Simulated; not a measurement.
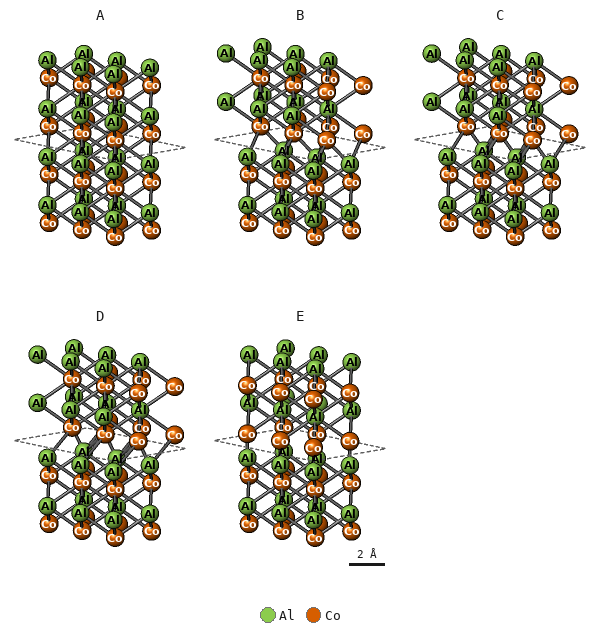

Frames of a one-coordinate scan of a crystal of AlCo (Pm-3m). Style: ball-and-stick. Shown: the layers on both sides of the dashed plane, from the side, nearly along that plane.

These are results of an electronic-structure code, DFT PBE, scalar-relativistic, plane waves, PAW, not measurements. Set-up: plane-wave cutoff 420 eV; k-point mesh 21 × 21 × 7; occupations gaussian; smearing width 0.15 eV; no spin polarisation. Energies (free energies at the smearing named) are counted from the relaxed crystal.

Which coordinate changes from frame to frame?

The crystal above a cut along the (1 0 0) plane of the conventional cell (between a plane of Al below and one of Co above, 1.43 Å apart) is slid rigidly by fractions of an in-plane lattice vector 4.03 Å long (a generalised stacking fault). In the frames the slip is 0.00 (A), 0.167 (B), 0.25 (C), 0.333 (D), 0.50 (E). One cut stands in each cell, which starts 8.6 Å high; nothing is relaxed, and the dashed outline marks the cut. Their energies are 0 mJ/m², 2388 mJ/m², 6402 mJ/m², 12711 mJ/m², 22296 mJ/m².

Limits of the set-up: an element that often carries a moment was run without spin polarisation.

Time and hardware: 7 of the runs behind this (PBE single point; inputs of 6 atoms) needed 7.2 to 55 s of wall time each (median 39 s), on 2 threads of Intel Xeon 6975P-C (Granite Rapids). Launch command: `dft run input.yaml --threads 2 --pin off --max-ram 5120MiB --backend cpu --events-out ev --progress --plain --runs-dir out`. The hosts were shared, and the program was a development build.
